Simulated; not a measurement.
MoP: several calculations on one system

Part 1: Relaxation

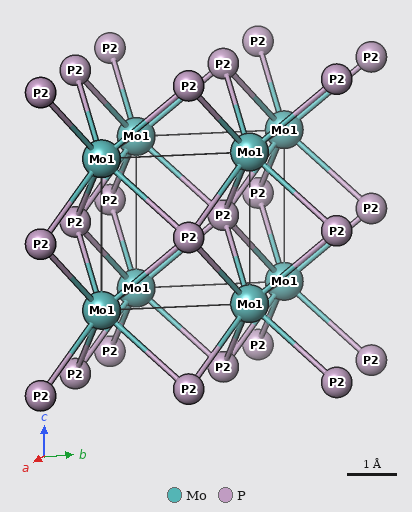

A crystal of MoP (set up in P-6m2), before the relaxation. A ball-and-stick model of the cell of the calculation, seen slightly off an axis.

The calculation used DFT PBEsol, scalar-relativistic, plane waves, PAW.

The input:
```yaml
crystal:
  lattice:
    - [3.2230000535, 0.0, 0.0]
    - [-1.6115000268, 2.7911999227, 0.0]
    - [0.0, 0.0, 3.191]
  atoms:
    - { symbol: Mo, position: [0.0, 0.0, 0.0] }
    - { symbol: P, position: [0.3333333333, 0.6666666667, 0.5] }
basis:
  ecutwfc: 420
kpoints:
  mp_grid: { grid: [15, 15, 14] }
hamiltonian:
  xc: pbesol
scf:
  occupations: { method: gaussian, width: 0.1 }
output:
  forces: true
  stress: true
  eigenvalues: true
relax:
  adjacent_minimum: "off"
  f_tol: 0.005
  max_steps: 80
  cell: { stress_tol: 0.05 }
```

**Predict the outcome.**

Over 3 accepted moves (4 points after the start) the energy falls by 5.3 meV per cell of the calculation. All forces vanish by symmetry, so only the cell relaxes. Pressure: −3.69 GPa at the start and 0.00 GPa at the end. At 1 point the geometry stayed and the basis and grid were re-selected for the new cell (energy shift of 0.1 meV per cell of the calculation at most each time). No atom moves by more than 0.005 Å relative to the cell. Cell: a = b 3.223 → 3.207 Å (−0.5 %), c 3.191 → 3.173 Å (−0.6 %). Volume −1.6 %. Among the contacts that change: Mo1–P2 2.451 → 2.438 Å. The space group stays P-6m2 (No. 187).

History of the run:

```tsv
step	E − E(0), meV/atom	pressure, GPa	volume, Å³/atom	note
0	0.00	-3.69	14.353	
1	-2.43	1.06	14.063	
2	-2.64	0.01	14.134	
3	-2.67	0.00	14.130	
4	-2.63	0.00	14.130	same geometry, new basis
```

Part 2: Relaxation

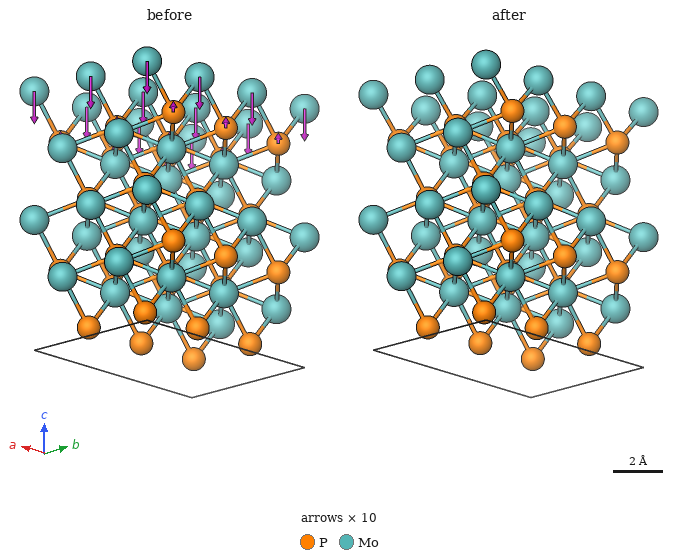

The structure of a slab of composition MoP (cut from the P-6m2 phase) before (left) and after (right) a relaxation, at one scale. The purple arrows give the displacements, 10 times their true length.

Style: ball-and-stick. Shown: the 3 × 2 repeat of the cell, outlined in the plane, without the vacuum, from a free direction.

Case: (1 0 0) slab, atoms relaxed. The slab is the (1 0 0) face of MoP.

Level of theory: DFT PBEsol, scalar-relativistic, plane waves, PAW.

The input:
```yaml
crystal:
  lattice:
    - [3.1732667766, 0.0, 0.0]
    - [0.0, 3.2067708574, 0.0]
    - [0.0, 0.0, 25.1828650978]
  atoms:
    - { symbol: P, position: [0.5, 0.5, 0.2978215533] }
    - { symbol: Mo, position: [0.0, 0.5, 0.3713409885] }
    - { symbol: P, position: [0.5, 0.0, 0.408100706] }
    - { symbol: Mo, position: [0.0, 0.0, 0.4816201412] }
    - { symbol: P, position: [0.5, 0.5, 0.5183798588] }
    - { symbol: Mo, position: [0.0, 0.5, 0.591899294] }
    - { symbol: P, position: [0.5, 0.0, 0.6286590115] }
    - { symbol: Mo, position: [0.0, 0.0, 0.7021784467] }
basis:
  ecutwfc: 420
kpoints:
  mp_grid: { grid: [11, 11, 1] }
hamiltonian:
  xc: pbesol
scf:
  occupations: { method: gaussian, width: 0.1 }
output:
  forces: true
  eigenvalues: true
relax:
  adjacent_minimum: "off"
  f_tol: 0.02
  max_steps: 60
efield:
  axis: 3
  dipole_correction: true
```

> Summarise the run.

After 4 accepted moves (5 points after the start) the energy has fallen by 0.218 eV per cell of the calculation. Largest force component: 2 eV/Å at the start, 0.0038 eV/Å at the end. 1 step only repeated the SCF at the same geometry. Mo8 moves most relative to the layer's centre: 0.14 Å along the normal (−c). By element the largest moves are Mo 0.14 Å, P 0.05 Å. The cell doesn't change. Near-neighbour distances that change, for instance: P7–Mo8 2.438 → 2.295 Å, Mo6–Mo8 3.207 → 3.065 Å, Mo6–P7 2.438 → 2.449 Å, Mo2–P3 2.438 → 2.432 Å. Among the angles between lasting bonds that change: Mo8–P7–Mo8 81.2° → 87.5°, P7–Mo8–P7 81.2° → 87.5°. The run took roughly 3 core-minutes on a shared host.

Part 3: A change

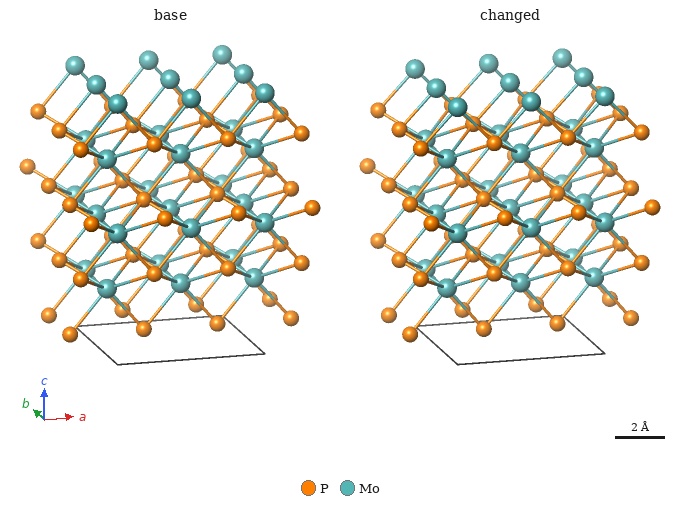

Left: a (1 0 0) slab of MoP as cut from the relaxed bulk. Right: the same structure after one change, at the same scale. Style: ball-and-stick. Shown: the 2 × 2 repeat of the cell, outlined in the plane, without the vacuum, slightly off an axis.

Computed with DFT PBEsol, scalar-relativistic, plane waves, PAW. (plane-wave cutoff 420 eV; occupations gaussian; smearing width 0.1 eV; no spin polarisation) The k-mesh is chosen for each cell (11×11×12, 11×11×1).

The atoms of the slab are relaxed at the bulk's in-plane cell.

And its effect?

Answer. The surface energy (mean of the two faces) falls from 4.45 to 4.28 J/m². The top spacing, between the Mo and P planes, goes from 1.85 to 1.66 Å (−10.5 %), the bottom one (P to Mo) from 1.85 to 1.87 Å (+1.0 %). The work function of the top face goes from 4.40 to 4.24 eV. The cell doesn't change. The largest move relative to the layer's centre is that of a Mo atom, 0.14 Å along the normal (−c). By element the largest moves are Mo 0.14 Å, P 0.05 Å. Some distances before and after: Mo–P 2.438 → 2.295 to 2.453 Å.
